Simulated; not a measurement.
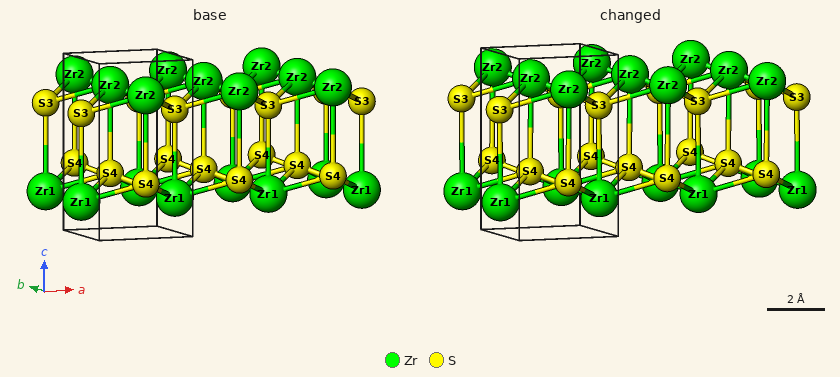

Left: a symmetric starting cell of ZrS. Right: the same structure after one change, at the same scale. Style: ball-and-stick. Shown: the cell of the calculation, repeated 3 × 2 × 1 with one cell outlined, slightly off an axis.

Method: DFT PBEsol, scalar-relativistic, plane waves, PAW. Set-up: plane-wave cutoff 420 eV; k-point mesh 10 × 10 × 6; occupations gaussian; smearing width 0.1 eV; no spin polarisation.

**What distinguishes the right structure from the left one?**

The cell is strained by +6.2 % along [1 −1 0], +5.2 % along [1 1 0], +2.7 % along c (volume +14.8 %) and atoms are displaced by up to 0.08 Å (root mean square over those that move 0.06 Å) relative to the cell: S3 0.04 Å roughly along [−1 −1 0], Zr1 0.08 Å along [2 2 −3]. No relaxation follows. The starting cell wasn't computed here and needn't be at equilibrium, so the pressure needn't be due to the change alone.

**How do the computed properties respond?**

Some distances before and after: S–Zr 2.622 → 2.695 to 2.847 Å, S–Zr 3.155 → 3.167 to 3.317 Å. The space group (tolerance 0.01 Å) goes from P4/nmm (No. 129) to Aem2 (No. 39). The pressure is −19.8 GPa (not all of it need come from the change, since the unchanged cell can be under pressure at this level too). The principal stresses (compression positive) are −16.3 GPa along c, −20.8 GPa along [1 1 0], −22.2 GPa along [1 −1 0]. The largest forces, 0.71 eV/Å, act on S3 and S4; on S3 it points along [1 1 3]. The forces have little in common with the displacements (cosine −0.15).

Cost: the PBEsol single point behind this (4 atoms in its input) took 10 s on one thread (processor not recorded). The program was a development build.
